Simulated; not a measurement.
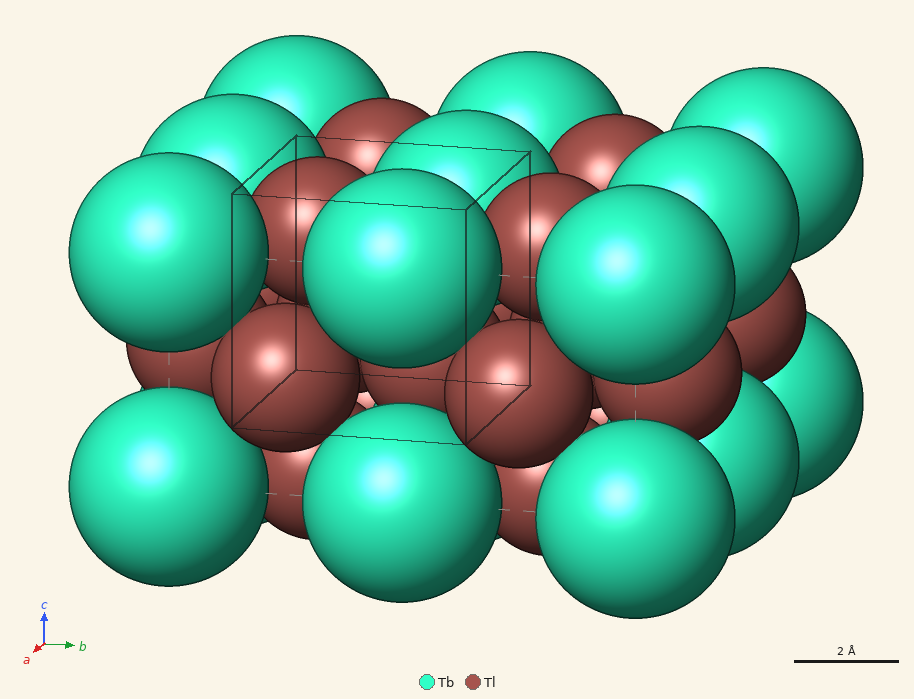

We look at a space-filling model of the crystal slightly off an axis. Shown are 2×2×1 repeats of the conventional unit cell, one of them outlined in solid lines. Cell: a = 4.682 Å, b = 4.682 Å, c = 4.682 Å, α = 90.00°, β = 90.00°, γ = 90.00°.

Describe this structure.

- It has the composition TbTl3.
- It is primitive cubic, space group Pm-3m (No. 221).
- Among the common structure types it is Cu₃Au (L1₂) type.
- Cell content 1 Tb, 3 Tl; Z = 1.
- Each Tb atom is coordinated by twelve Tl in a cuboctahedral arrangement at about 3.3 Å. Tl is coordinated by eight Tl and four Tb in a cuboctahedral arrangement (about 3.3 Å to Tl, 3.3 Å to Tb).

The cell started as a structure as deposited in the Crystallography Open Database. Earlier steps of the study may have refined or changed the cell and positions. It was run through an electronic-structure code as a DFT input.

At this level of theory the cell isn't at rest (compressed, at 4 GPa), so its distances can differ from those at equilibrium, the more so the softer the solid.

The run behind this (4 atoms in its input) needed 2 min (wall time) on one thread (processor not recorded). The program was a development build.
